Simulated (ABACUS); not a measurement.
## HfN: converge calculation (part 1 of 2)

HfN (2 atoms in the cell), computed with Kohn-Sham DFT of a periodic cell, PBE, GBRV ultrasoft 1.5 PBE, no spin polarisation (ABACUS 3.10.1).

The structure derives from an entry of the Crystallography Open Database. It belongs to a series of runs on one base structure; here: pseudo_rcut = 12.

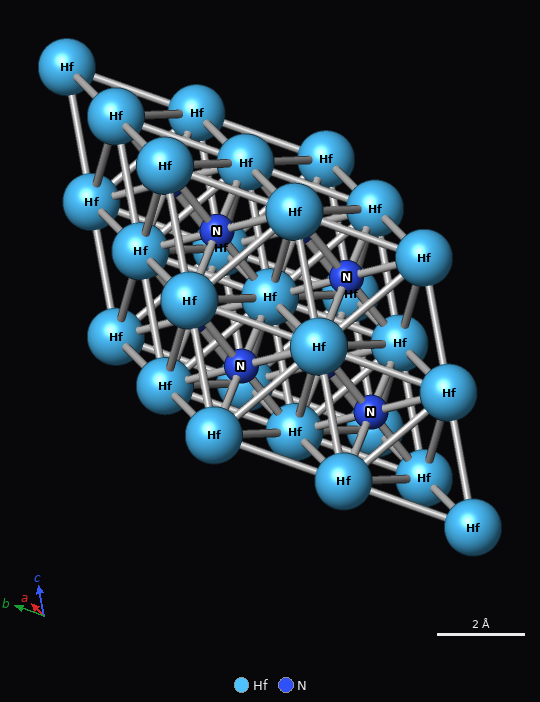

The structure as given in the input (ball-and-stick view of the cell of the calculation, repeated 2 × 2 × 2, seen at an oblique angle). An atom can appear more than once, as a periodic image. Near neighbours in the periodic cell (some may lie outside the picture): Hf has 12 Hf at 3.19 Å and 6 N at 2.24 to 2.27 Å; N has 6 Hf at 2.24 to 2.27 Å.

### The input
```
INPUT_PARAMETERS
suffix              HfN
calculation         scf
basis_type          pw
pseudo_dir          ./
symmetry            1
dft_functional      pbe
ecutwfc             40
pseudo_rcut         12
nspin               1
nbands              13
ks_solver           dav
smearing_method     fd
smearing_sigma      0.00734986
scf_thr             1e-08
scf_nmax            100
mixing_type         broyden
mixing_beta         0.7
cal_force           1
cal_stress          1
ecutrho             320
kpar                4
```

### File STRU
```
ATOMIC_SPECIES
Hf 178.4900 hf_pbe_v1.uspp.F.UPF
N 14.0070 n_pbe_v1.2.uspp.F.UPF

LATTICE_CONSTANT
1.8897261246

LATTICE_VECTORS
0.0000000000 2.2560000000 2.2560000000
2.2560000000 0.0000000000 2.2560000000
2.2560000000 2.2560000000 0.0000000000

ATOMIC_POSITIONS
Direct

Hf
0.0
1
-0.0098170000 0.0049900000 -0.0000100000 1 1 1

N
0.0
1
0.4971800000 0.5061200000 0.4995820000 1 1 1
```

### File KPT
```
K_POINTS
0
Gamma
6 6 6 0 0 0
```

Run as:
```bash
OMP_NUM_THREADS=1 mpirun -np 4 abacus > log
```

### Output
```
ABACUS v3.10.1

               Atomic-orbital Based Ab-initio Computation at UStc

 ------------------------------------------------------------------------------------

 READING GENERAL INFORMATION
                           global_out_dir = OUT.HfN/
                           global_in_card = INPUT
                               pseudo_dir = ./
                              orbital_dir =
                                    DSIZE = 4
                                    GSIZE = 1

 READING UNITCELL INFORMATION
                                    ntype = 2
                  lattice constant (Bohr) = 1.88973
              lattice constant (Angstrom) = 1

 READING ATOM TYPE 1
                               atom label = Hf
                      L=0, number of zeta = 1
                      L=1, number of zeta = 1
                      L=2, number of zeta = 1
             number of atom for this type = 1

 READING ATOM TYPE 2
                               atom label = N
                      L=0, number of zeta = 1
                      L=1, number of zeta = 1
                      L=2, number of zeta = 1
             number of atom for this type = 1

                        TOTAL ATOM NUMBER = 2
DIRECT COORDINATES
    atom                   x                   y                   z     mag                  vx                  vy                  vz
taud_Hf1            0.9901830000        0.0049900000        0.9999900000  0.0000        0.0000000000        0.0000000000        0.0000000000
taud_N1            0.4971800000        0.5061200000        0.4995820000  0.0000        0.0000000000        0.0000000000        0.0000000000

                          Volume (Bohr^3) = 154.969
                             Volume (A^3) = 22.964

 Lattice vectors: (Cartesian coordinate: in unit of a_0)
                   +0              +2.256              +2.256
               +2.256                  +0              +2.256
               +2.256              +2.256                  +0
 Reciprocal vectors: (Cartesian coordinate: in unit of 2 pi/a_0)
            -0.221631           +0.221631           +0.221631
            +0.221631           -0.221631           +0.221631
            +0.221631           +0.221631           -0.221631
 The esolver type has been set to : ksdft_pw

                PAO radial cut off (Bohr) = 12

 Read in pseudopotential file is hf_pbe_v1.uspp.F.UPF
                     pseudopotential type = US
          exchange-correlation functional = PBE
                 nonlocal core correction = 1
                        valence electrons = 12
                                     lmax = 3
                           number of zeta = 5
                     number of projectors = 8
                           L of projector = 0
                           L of projector = 0
                           L of projector = 0
                           L of projector = 1
                           L of projector = 1
                           L of projector = 2
                           L of projector = 2
                           L of projector = 3
                PAO radial cut off (Bohr) = 12

 Read in pseudopotential file is n_pbe_v1.2.uspp.F.UPF
                     pseudopotential type = US
          exchange-correlation functional = PBE
                 nonlocal core correction = 1
                        valence electrons = 5
                                     lmax = 1
                           number of zeta = 2
                     number of projectors = 4
                           L of projector = 0
                           L of projector = 0
                           L of projector = 1
                           L of projector = 1
     initial pseudo atomic orbital number = 17

 SETUP THE ELECTRONS NUMBER
            electron number of element Hf = 12
      total electron number of element Hf = 12
             electron number of element N = 5
       total electron number of element N = 5
            AUTOSET number of electrons:  = 17
                           occupied bands = 9
                                   NBANDS = 13
                                   NLOCAL = 18

%%%%%%%%%%%%%%%%%%%%%%%%%%%%%%%%%%%%%%%%%%%%%%%%%%%%%%%%%%%%%%%%%%%%%%%%%%%%%%%%%%%%%%%%%%%%%%%%%%%%%%%%%%
 Warning: the number of valence electrons in pseudopotential > 4 for Hf: [Xe] 4f14 5d2 6s2
 Pseudopotentials with additional electrons can yield (more) accurate outcomes, but may be less efficient.
 If you're confident that your chosen pseudopotential is appropriate, you can safely ignore this warning.
%%%%%%%%%%%%%%%%%%%%%%%%%%%%%%%%%%%%%%%%%%%%%%%%%%%%%%%%%%%%%%%%%%%%%%%%%%%%%%%%%%%%%%%%%%%%%%%%%%%%%%%%%%

 SETUP THE PLANE WAVE BASIS
 energy cutoff for charge/potential (unit:Ry) = 160
            fft grid for charge/potential = [ 25, 25, 25 ]
                        fft grid division = [ 1, 1, 1 ]
        big fft grid for charge/potential = [ 36, 36, 36 ]
                                     nbxx = 46656
                                     nrxx = 15625

 SETUP PLANE WAVES FOR CHARGE/POTENTIAL
                    number of plane waves = 5209
                         number of sticks = 397

 PARALLEL PW FOR CHARGE/POTENTIAL
     PROC   COLUMNS(POT)             PW
        1            397           5209
 --------------- sum -------------------
        1            397           5209
                            number of |g| = 100
                                  max |g| = 14.3432
                                  min |g| = 0

 energy cutoff for dense charge/potential (unit:Ry) = 320
      fft grid for dense charge/potential = [ 36, 36, 36 ]
                                     nrxx = 46656

 SETUP PLANE WAVES FOR dense CHARGE/POTENTIAL
                    number of plane waves = 15065
                         number of sticks = 805

 PARALLEL PW FOR dense CHARGE/POTENTIAL
     PROC   COLUMNS(POT)             PW
        1            805          15065
 --------------- sum -------------------
        1            805          15065
                            number of |g| = 199
                                  max |g| = 28.8828
                                  min |g| = 0

----------- Double Check Mixing Parameters Begin ------------
mixing_type: broyden
mixing_beta: 0.7
mixing_gg0: 1
mixing_gg0_min: 0.1
mixing_ndim: 8
----------- Double Check Mixing Parameters End ------------

 LATTICE VECTORS: (CARTESIAN COORDINATE: IN UNIT OF A0)
                   +0              +2.256              +2.256
               +2.256                  +0              +2.256
               +2.256              +2.256                  +0
                       right hand lattice = 1
                                   NORM_A = 3.19047
                                   NORM_B = 3.19047
                                   NORM_C = 3.19047
                           ALPHA (DEGREE) = 60
                           BETA  (DEGREE) = 60
                           GAMMA (DEGREE) = 60

 The lattice vectors have been changed (STRU_SIMPLE.cif)

(for optimal symmetric configuration:)
                             BRAVAIS TYPE = 3
                     BRAVAIS LATTICE NAME = 03. Cubic F (face-centered)
                                    ibrav = 3
                                    IBRAV = 3
                                  BRAVAIS = FACE CENTERED CUBIC
                       LATTICE CONSTANT A = 4.512
Original cell was already a primitive cell.
                        ROTATION MATRICES = 48
              PURE POINT GROUP OPERATIONS = 1
                   SPACE GROUP OPERATIONS = 1
                              POINT GROUP = C_1
               POINT GROUP IN SPACE GROUP = C_1

 SETUP K-POINTS
                                    nspin = 1
                   Input type of k points = Monkhorst-Pack(Gamma)
                                   nkstot = 216
                       right hand lattice = 1
(for reciprocal lattice: )
                             BRAVAIS TYPE = 2
                     BRAVAIS LATTICE NAME = 02. Cubic I (body-centered)
                                    ibrav = 2
                       right hand lattice = 1
(for k-lattice: )
                             BRAVAIS TYPE = 2
                     BRAVAIS LATTICE NAME = 02. Cubic I (body-centered)
                                    ibrav = 2
                       right hand lattice = 1
                        ROTATION MATRICES = 48
                               nkstot_ibz = 112
K-POINTS REDUCTION ACCORDING TO SYMMETRY
     IBZ    DIRECT_X    DIRECT_Y    DIRECT_Z  WEIGHT  ibz2bz
       1  0.00000000  0.00000000  0.00000000  0.0046       0
       2  0.16666667  0.00000000  0.00000000  0.0093       1
       3  0.33333333  0.00000000  0.00000000  0.0093       2
       4  0.50000000  0.00000000  0.00000000  0.0046       3
       5  0.00000000  0.16666667  0.00000000  0.0093       6
       6  0.16666667  0.16666667  0.00000000  0.0093       7
       7  0.33333333  0.16666667  0.00000000  0.0093       8
       8  0.50000000  0.16666667  0.00000000  0.0093       9
       9  0.33333333 -0.16666667  0.00000000  0.0093      10
      10 -0.16666667  0.16666667  0.00000000  0.0093      11
      11  0.00000000  0.33333333  0.00000000  0.0093      12
      12  0.16666667  0.33333333  0.00000000  0.0093      13
      13  0.33333333  0.33333333  0.00000000  0.0093      14
      14  0.50000000  0.33333333  0.00000000  0.0093      15
      15 -0.33333333  0.33333333  0.00000000  0.0093      16
      16 -0.16666667  0.33333333  0.00000000  0.0093      17
      17  0.00000000  0.50000000  0.00000000  0.0046      18
      18  0.16666667  0.50000000  0.00000000  0.0093      19
      19  0.33333333  0.50000000  0.00000000  0.0093      20
      20  0.50000000  0.50000000  0.00000000  0.0046      21
      21  0.00000000  0.00000000  0.16666667  0.0093      36
      22  0.16666667  0.00000000  0.16666667  0.0093      37
      23  0.33333333  0.00000000  0.16666667  0.0093      38
      24  0.50000000  0.00000000  0.16666667  0.0093      39
      25  0.33333333  0.00000000 -0.16666667  0.0093      40
      26 -0.16666667  0.00000000  0.16666667  0.0093      41
      27  0.00000000  0.16666667  0.16666667  0.0093      42
      28  0.16666667  0.16666667  0.16666667  0.0093      43
      29  0.33333333  0.16666667  0.16666667  0.0093      44
      30  0.50000000  0.16666667  0.16666667  0.0093      45
[... 82 further k points ...]

                               nkstot now = 112
[... K-POINTS DIRECT COORDINATES: 112 rows ...]

           k-point number in this process = 28
       minimum distributed K point number = 28
[... stars of the k points ...]

[... K-POINTS CARTESIAN COORDINATES: 28 rows ...]

[... K-POINTS DIRECT COORDINATES: 28 rows ...]

 SETUP PLANE WAVES FOR WAVE FUNCTIONS
     energy cutoff for wavefunc (unit:Ry) = 40
              fft grid for wave functions = [ 25, 25, 25 ]
                    number of plane waves = 941
                         number of sticks = 121

 PARALLEL PW FOR WAVE FUNCTIONS
     PROC   COLUMNS(POT)             PW
        1            121            941
 --------------- sum -------------------
        1            121            941

 SETUP NONLOCAL PSEUDOPOTENTIALS IN PLANE WAVE BASIS
 Hf non-local projectors:
 projector 1 L=0
 projector 2 L=0
 projector 3 L=0
 projector 4 L=1
 projector 5 L=1
 projector 6 L=2
 projector 7 L=2
 projector 8 L=3
 N non-local projectors:
 projector 1 L=0
 projector 2 L=0
 projector 3 L=1
 projector 4 L=1
      TOTAL NUMBER OF NONLOCAL PROJECTORS = 34

 Init Non-Local PseudoPotential table :
 Init Non-Local-Pseudopotential done.

                                     npwx = 680

 Make real space PAO into reciprocal space.
       max mesh points in Pseudopotential = 753
     dq(describe PAO in reciprocal space) = 0.01
                                    max q = 763

 number of pseudo atomic orbitals for Hf is 5
WARNING: norm of atomic wavefunction # 4 of atomic type Hf is 0.999993, renormalized

 number of pseudo atomic orbitals for N is 2

 -------------------------------------------
 SELF-CONSISTENT
 -------------------------------------------
                                 init_chg = atomic

 PW ALGORITHM --------------- ION=   1  ELEC=   1--------------------------------
```
